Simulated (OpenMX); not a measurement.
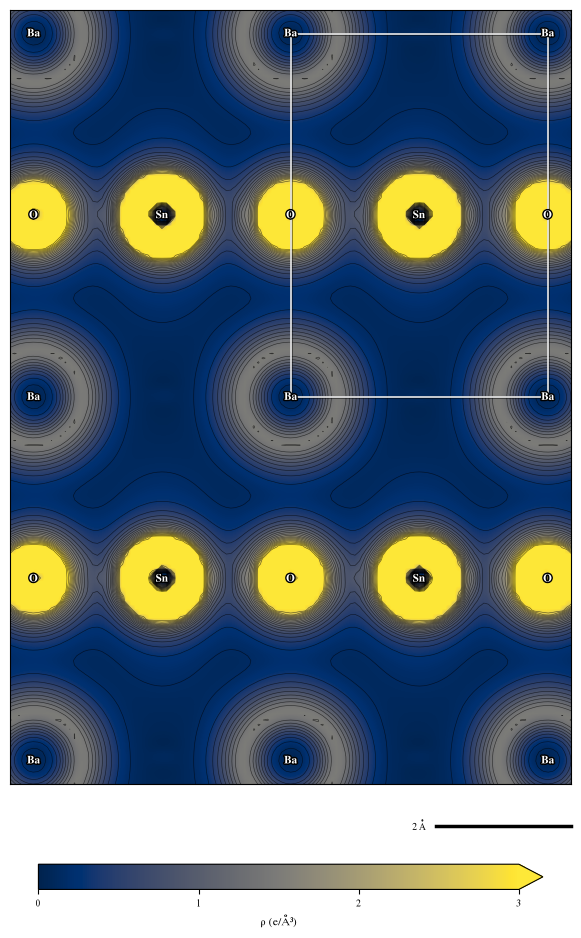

BaSnO3. Valence electron density on the (11̄0) plane of the conventional cell.

Space group Pm-3m; computed pressure about 71 GPa in this cell.

Theory: OpenMX Kohn-Sham DFT of a periodic cell, LDA, OpenMX 2013 LDA set (OpenMX 3.8.5).

In a pseudopotential calculation such maps are meaningful between the atoms, not at the nuclei.

**Describe what can be read from this map.**

- The section cuts through Ba, Sn and O sites.
- Sn–O (1.91 Å): ρ is about 0.69 e/Å³ halfway.
- Ba–O (2.70 Å): ρ is about 0.26 e/Å³ halfway.
- Between the atoms the lowest density in this plane is 0.04 e/Å³.

**Does the calculation make it a metal, or give it a gap?**

It is gapped, with a Kohn–Sham gap of 2.2 eV on the k-point mesh, an upper bound to the gap of this method.

Cost: the OpenMX run behind this (5 atoms in its input) took 4 min of wall time on one thread of Arm Neoverse V2. The host was shared, so the time is rough.
